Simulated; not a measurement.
## Energy of HfO2 along a strain of the cell

System: HfO2 (Fmmm, 3 atoms in the cell).
Method: DFT PBEsol, scalar-relativistic, plane waves, PAW, no spin polarisation.

The 5 runs differ only in the geometry, by a strain of the cell at fixed fractional positions. Against run 3, the strain is εxx = η. The structure derives from an entry of the Crystallography Open Database.

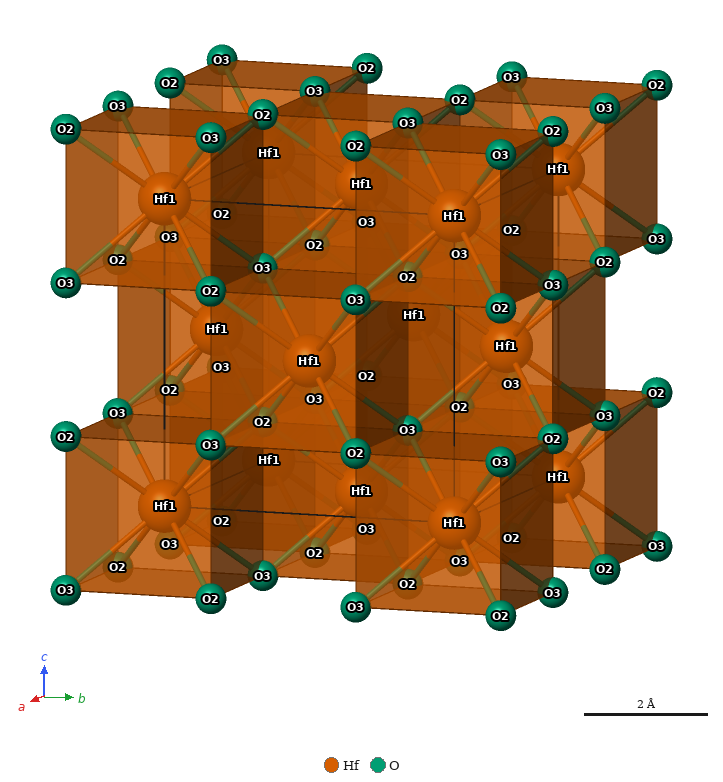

Figure 1. The structure of run 3 (polyhedral view of the cell 4 times as large as that of the calculation, set on its symmetry axes, seen slightly off an axis; polyhedra are completed across the faces of the cell; atoms are numbered from 1 in the order of the input).

## Input of run 3
```yaml
crystal:
  lattice:
    - [0.0, 2.546911419, 2.5216944743]
    - [2.4964775296, 0.0, 2.5216944743]
    - [2.4964775296, 2.546911419, 0.0]
  atoms:
    - { symbol: Hf, position: [0.0, 0.0, 0.0] }
    - { symbol: O, position: [0.25, 0.25, 0.25] }
    - { symbol: O, position: [0.75, 0.75, 0.75] }
basis:
  ecutwfc: 520.0
kpoints:
  mp_grid: { grid: [8, 8, 8] }
hamiltonian:
  xc: pbesol
scf:
  occupations: { method: gaussian, width: 0.05 }
output:
  forces: true
  stress: true
  eigenvalues: true
```

Command:
```bash
dft run input.yaml --threads 1 --pin off --max-ram 2048MiB --backend cpu --events-out ev --progress --plain --runs-dir out
```

Lattice vectors (Å) and fractional positions of run 3:
```
   0.000000    2.546911    2.521694
   2.496478    0.000000    2.521694
   2.496478    2.546911    0.000000
Hf  0.000000  0.000000  0.000000
O   0.250000  0.250000  0.250000
O   0.750000  0.750000  0.750000
```

Run 2 differs from it as follows:
```diff
-    - [2.4964775296, 0.0, 2.5216944743]
-    - [2.4964775296, 2.546911419, 0.0]
+    - [2.4712605848, 0.0, 2.5216944743]
+    - [2.4712605848, 2.546911419, 0.0]
```

## Results, with one run withheld

```tsv
run	strain parameter η (%)	free energy per atom, from the lowest run given (meV)	pressure (GPa)	gap on the mesh (eV)
1	−2.0202	15.85	5.76	3.35
2	−1.0101	?	?	?
3	0.0000	1.24	0.06	3.56
4	1.0101	0.00	−2.56	3.63
5	2.0202	2.56	−5.03	3.57
```

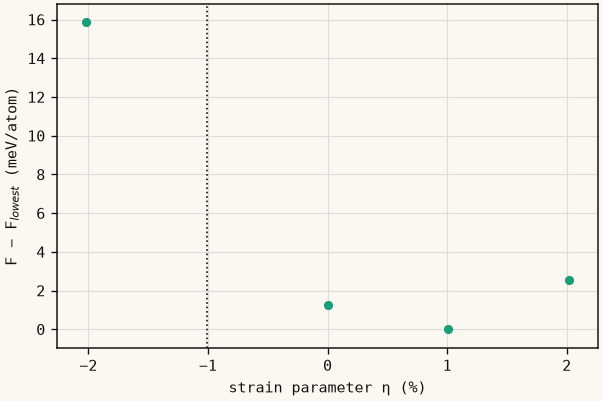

Figure 2. Free energy per atom of the runs given; the dotted line marks run 2.

What should run 2 give?

A quadratic polynomial in the coordinate, fitted to the 4 runs given, misses them by at most 0.05 meV per atom. With x = η − 0.2525, it reads F = 0.57484 − 2.3012 x + 1.9435 x² (meV per atom). At run 2 it gives 6.58 meV per atom, and the run itself gives 6.46. The fit has its minimum at η = 0.8445 %. The gap on the mesh lies between 3.35 eV (run 1) and 3.63 eV (run 4); run 2 has 3.47 eV. These are gaps of this functional on this mesh, which can miss the band edges; they aren't the measured gap.

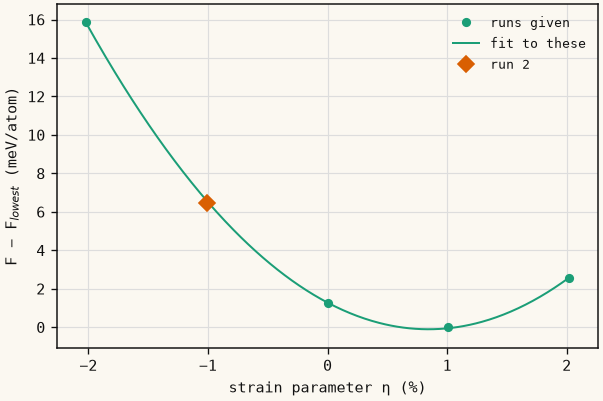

Figure 3. The fit and the withheld run.

## Output, shortened to warnings, some set-up lines, iterations and results (run 2)
```
Basis set: ecut = 520 eV, 869 PW (Γ), exchange–correlation on 54×54×54 points (8 copies of the dense FFT grid, shifted against one another)
Symmetry: 8 space group operations
k-points: 95 of 512
Initial density: superposition of atomic densities (neutral atoms: chi_scale 0, normalization atom), corrected by the library's trained network
[...]
SCF iter   1: F=—  HF=-16725.081334 eV  |F-HF|=—  |Δ(HF+E_count)|=         —  Δρ=1.67e-2  dr2=7.00e-2  ethr=1.77e-3  ⟨swp⟩=4.5  Hψ=8059  notcnv=0
SCF iter   2: F=—  HF=-16725.069892 eV  |F-HF|=—  |Δ(HF+E_count)|=   1.14e-2  Δρ=9.86e-3  dr2=2.44e-2  ethr=1.84e-4  ⟨swp⟩=2.0  Hψ=4741  notcnv=0
SCF iter   3: F=—  HF=-16725.063175 eV  |F-HF|=—  |Δ(HF+E_count)|=   6.72e-3  Δρ=1.48e-3  dr2=2.59e-4  ethr=6.43e-5  ⟨swp⟩=2.0  Hψ=3957  notcnv=0
SCF iter   4: F=—  HF=-16725.063257 eV  |F-HF|=—  |Δ(HF+E_count)|=   8.20e-5  Δρ=6.18e-4  dr2=3.43e-5  ethr=6.81e-7  ⟨swp⟩=2.0  Hψ=3449  notcnv=0
SCF iter   5: F=—  HF=-16725.063292 eV  |F-HF|=—  |Δ(HF+E_count)|=   3.50e-5  Δρ=1.16e-4  dr2=1.32e-6  ethr=9.04e-8  ⟨swp⟩=2.1  Hψ=3735  notcnv=0
SCF iter   6: F=-16725.063293 eV  HF=-16725.063293 eV  |F-HF|=6.72e-9  |Δ(HF+E_count)|=   1.39e-6  Δρ=6.90e-6  dr2=6.99e-9  ethr=2.63e-10  ⟨swp⟩=5.9  Hψ=10388  notcnv=0
SCF 1 converged in 6 iterations: F = -16725.063293 eV  dr2 = 6.99e-9
SCF converged after 6 iterations
Free energy (F): -16725.063293 eV
Harris-Foulkes:  -16725.063293 eV  (|F-HF|=6.72e-9)
Internal energy: -16725.063293 eV  (E = F + TS)
E sigma→0 (E₀):  -16725.063293 eV
Fermi energy:    18.374214 eV
--- Per-component energies (eV) ---
  E_band       = 70.421128
  E_kinetic    = 772.436082
  E_local      = -5663.396692  (includes V_loc(G=0)·N_el)
  E_nonlocal   = -1139.972920
  E_hartree    = 2602.310379
  E_xc         = -443.920534
  E_vxc        = -453.786346  (∫ρ·V_xc dr)
  E_paw        = -7111.657168  (= ΣΔE_a)
  E_vpaw       = 1350.517375  (= ΣTr[D̂ρ^β])
  E_aug_tail   = 0.001648  (compensation charges beyond the density's cutoff)
  E_ewald      = -5742.185754
  E_core_change = 1.321667  (= ΣΔE_core)
  E_smearing   = -0.000000  (= −TS)
  E_closure    = 0.000000  (closes the sum)
  Σ components = -16725.063293   (vs F -16725.063293, Δ=0.00e0)
--- Forces (eV/Å), atoms counted from 1 ---
  atom   1  Hf     0.00000000     0.00000000    -0.00000000
  atom   2  O      0.00000000     0.00000000     0.00000000
  atom   3  O     -0.00000000     0.00000000     0.00000000
  max |Σ_I F_I| component: 3.94e-31 eV/Å
--- Stress (GPa, compression-positive) ---
       10.789166       0.000000       0.000000
        0.000000      -3.520619       0.000000
        0.000000       0.000000       1.227376
  P = ⅓ Tr σ = 2.8320 GPa (28.320 kbar)
```

Notes: Spin–orbit coupling is left out, which matters for Hf.

Timing: 5 timed runs behind this (PBEsol single point; inputs of 3 atoms) took 1.2 to 1.8 s of wall time each (median 1.7 s), on one thread of AMD EPYC 9R45 (Zen 5). The hosts were shared, so the times are rough. The program was a development build.
